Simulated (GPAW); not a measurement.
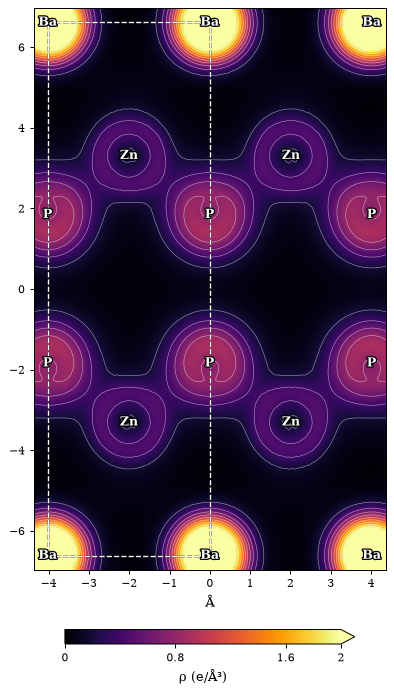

BaZn2P2. Valence charge density (pseudo) on the (100) plane of the conventional cell.

Space group I4/mmm.

Method: Kohn-Sham DFT of a periodic cell, PBE, GPAW PAW data sets (gpaw-data 1.2.1) (GPAW 26.7.0).

In a PAW calculation such maps are meaningful between the atoms, not at the nuclei.

Interpret the plot.

Atoms in the plane: Ba, Zn and P. Zn–P (2.49 Å): the density is about 0.38 e/Å³ at the midpoint. Between the atoms the lowest density in this plane is 0.03 e/Å³.

The GPAW run behind this (5 atoms in its input) took 16 min of wall time on one thread of Arm Neoverse V1. The host was shared with other jobs, which can slow a run.
